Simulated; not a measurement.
System: BaGaSi.

Space group P-6m2. The cell comes from a database of computed structures, not from a measurement.

```xyz
3
Lattice="4.2378 0.0000 0.0000 -2.1189 3.6700 0.0000 0.0000 0.0000 5.1821" Properties=species:S:1:pos:R:3 pbc="T T T"
Ba    0.0000    0.0000    0.0000
Ga    0.0000    2.4467    2.5911
Si    2.1189    1.2233    2.5911
```

These are results of DFT PBE, scalar-relativistic, plane waves, PAW, not measurements.

What will a map of ρ − Σ ρ(atoms) show?

Answer. Ga–Si (2.45 Å): Δρ is +0.1 e/Å³ at the midpoint, where it peaks: a build-up of bond charge.
Ba–Si (3.56 Å): Δρ is about zero at the midpoint, so little or no bond charge builds up halfway.
Ba–Ga (3.56 Å): Δρ is about zero at the midpoint.
Over the whole cell, outside the masked cores, the largest gain, 0.1 e/Å³, lies 1.2 Å from a gallium nucleus and 1.2 Å from a silicon one, and the largest loss lies at the edge of the masked core of Si.
The rearranged charge, half the integral of |Δρ|, is about 0.19 e an atom.
Bader charges: Ba +1.10, Ga −0.34 and Si −0.76 e. Among metals such charges hang on how the charge between the atoms is shared out.

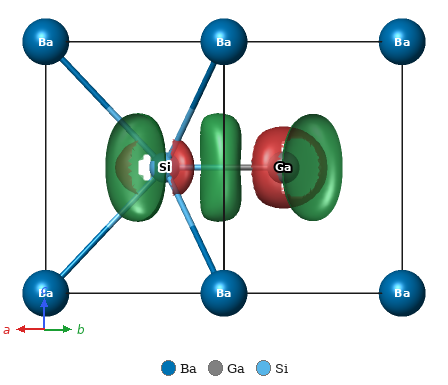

Computed deformation density: green surfaces at +0.03 and red ones at −0.03 e/Å³, in the conventional cell seen along [110] (the regions close to the nuclei are left out).

Cores are masked to 1.0 Å (Ba), 0.8 Å (Ga) and 0.8 Å (Si).

In a PAW calculation such maps are meaningful between the atoms, not at the nuclei.

Timing: the run behind this (3 atoms in its input) took 62 s (wall time) on one thread of Arm Neoverse N1, with a peak memory of 0.41 GiB. Launch command: `dft run input.yaml --threads 1 --pin off --max-ram 2560MiB --backend cpu --events-out ev --progress --plain --runs-dir out`. The host was shared, and the program was a development build.
